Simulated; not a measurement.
The structure in question:

```cif
data_structure
_symmetry_space_group_name_H-M 'P 1'
_symmetry_Int_Tables_number 1
_cell_length_a 2.8500
_cell_length_b 2.8500
_cell_length_c 4.1171
_cell_angle_alpha 90.000
_cell_angle_beta 90.000
_cell_angle_gamma 90.000
_cell_volume 33.44
loop_
_atom_site_label
_atom_site_type_symbol
_atom_site_fract_x
_atom_site_fract_y
_atom_site_fract_z
_atom_site_occupancy
Ti1 Ti 0.00000 0.00000 0.00000 1
Al1 Al 0.50000 0.50000 0.50000 1
```

Q: Give a crystallographic description of this input.

A: The structure is one of TiAl. The structure has P4/mmm (No. 123) symmetry and a primitive tetragonal lattice. The prototype is CuAu (L1₀) type. Cell content: 1 Ti, 1 Al, that is 1 formula unit. The coordination shell of Ti holds eight Al and four Ti in a cuboctahedral arrangement (2.88 Å to Al, 2.85 Å to Ti). Al sits among eight Ti and four Al in a cuboctahedral arrangement (2.88 Å to Ti, 2.85 Å to Al). The bonds build a three-dimensional framework.

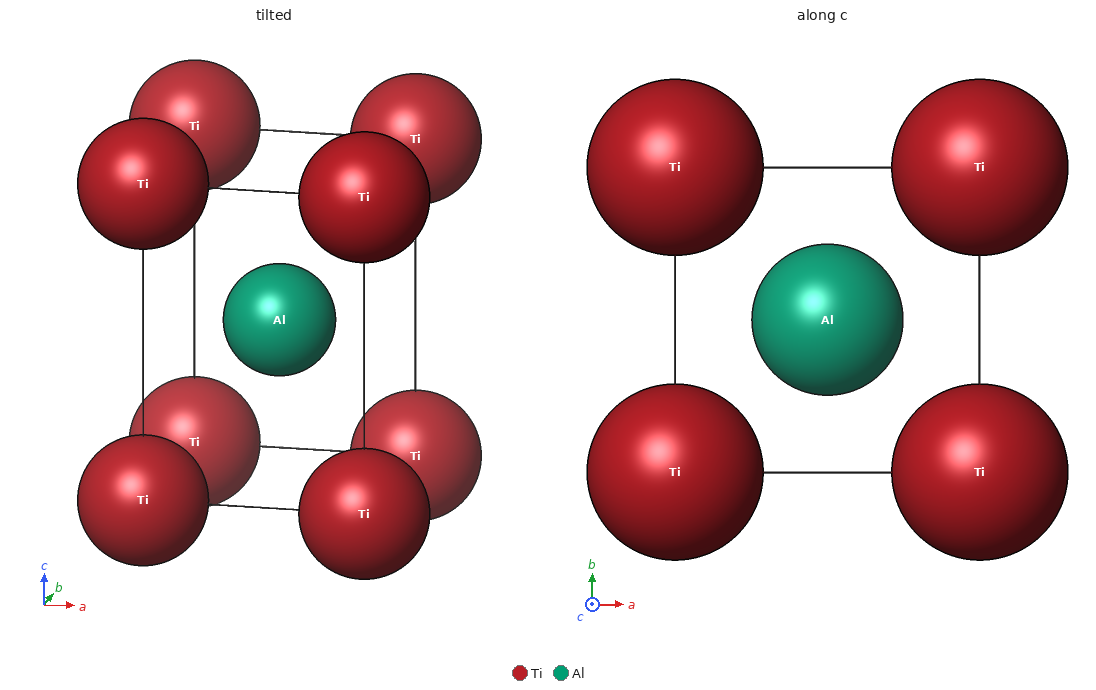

Structure drawing (spheres-only), viewed slightly off an axis and along the c axis. The lines enclose the conventional unit cell; boundary atoms appear with their images. Colours: titanium red, aluminium teal.

Its origin is a structure based on an entry of the Crystallography Open Database. The cell was then strained or its atoms displaced on purpose. It was relaxed at fixed volume with DFT PBE, scalar-relativistic, plane waves, PAW.

Cost: the PBE fixed-volume relaxation behind this (2 atoms in its input) took 4.8 s on one thread of AMD EPYC 9R45 (Zen 5). Command: `dft run input.yaml --threads 1 --pin off --max-ram 2560MiB --backend cpu --events-out ev --progress --plain --runs-dir out`. The host was shared with other jobs. The program was a development build.
